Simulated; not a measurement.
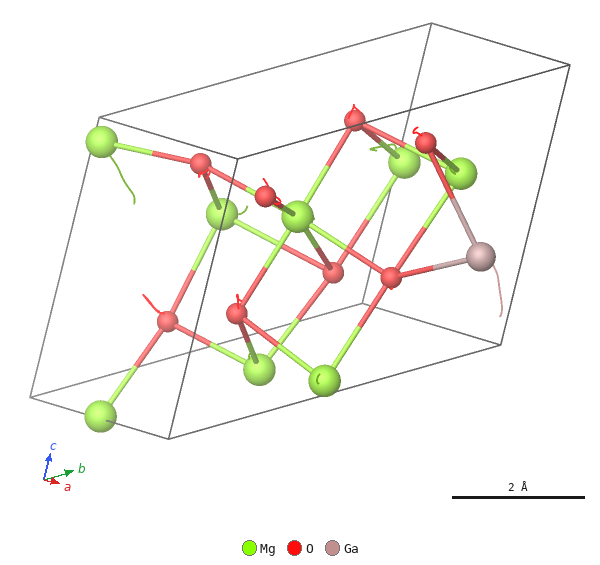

First-principles dynamics of MgO with an interstitial Ga (17 atoms in the cell), 90 fs long. It starts from the last geometry of an earlier run, with fresh velocities. Lines trace each atom's path, in the colour of its element; spheres stand at the starting positions. Seen slightly off an axis in the reduced simulation cell.

Computed with DFT PBE, scalar-relativistic, plane waves, PAW. Set-up: plane-wave cutoff 420 eV; k-point mesh 2 × 2 × 2; Fermi-Dirac smearing 0.05 eV; spin collinear; low-accuracy preset; Nosé-Hoover thermostat (NVT); set temperature 840 K; time step 1 fs; thermostat time 100.0 fs.

**What do the traces tell about the motion?**

In the second half of the run the atoms are, in the root-mean-square, this far from where they began (common drift taken out): Ga 0.75 Å, Mg 0.43 Å, O 0.27 Å. The run lasts only 90 fs, too short to tell vibration from diffusion. Over the second half the temperature averages 1709 K (spread ±331 K). That is above the set 840 K, because the structure releases potential energy faster than the thermostat removes it. The potential energy in the second half lies on average 125 meV per atom below the first frame. The conserved quantity stays between −0.086 and 0.17 meV per atom of its start. A straight-line fit has a slope that amounts to −0.089 meV per atom over 90 fs (under 0.1 % of the mean kinetic energy), and the ripple about it is 0.1 % of the kinetic energy's fluctuation. With a drift under 2 % and a ripple under 7 %, the integration is accurate.

Limits of the set-up: the k-point mesh may be coarse for a cell with partly filled bands; the program's low-accuracy preset was used; the periodic images lie only 5.3 Å apart, so the values are limited by the cell's size.

PAW datasets: the set soft_1.

Timing: the PBE dynamics run behind this (17 atoms in its input) took 18 min on one thread of Intel Xeon Platinum 8259CL (Skylake/Cascade Lake), with a peak memory of 0.54 GiB. Command: `dft run input.yaml --threads 1 --pin off --max-ram 3072MiB --backend cpu --events-out ev --progress --plain --runs-dir out`. The host was shared with other jobs. The program was a development build.
